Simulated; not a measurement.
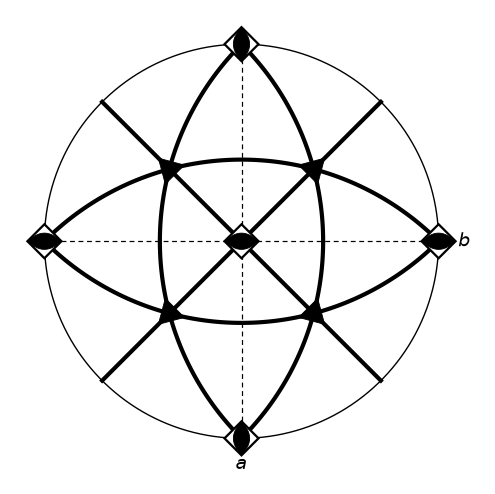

Stereographic projection: heavy lines are mirror planes (a heavy rim: a mirror in the plane of the page); lens, triangle, square and hexagon are 2-, 3-, 4- and 6-fold axes, a lens in an open square is −4, a triangle in an open hexagon −6; thin dashed diameters join the ends of axes that lie in the page; a small open circle marks inversion. The c axis points at the viewer. Computed from the symmetry operations of a computed or model structure of composition ZnO, which need not be its known form.

Identify the point group and its elements.

-43m (Td), order 24, cubic system: three −4 axes, four threefold axes, six mirror planes.

Can such a crystal be piezoelectric, pyroelectric or chiral?

It is not centrosymmetric; not polar, but piezoelectricity is allowed; it is not chiral.

Run time: the PBEsol cell relaxation behind this (2 atoms in its input) took 4.1 s (wall time) on one thread of Intel Xeon 6975P-C (Granite Rapids), with a peak memory of 0.36 GiB. The host was shared, and the program was a development build.
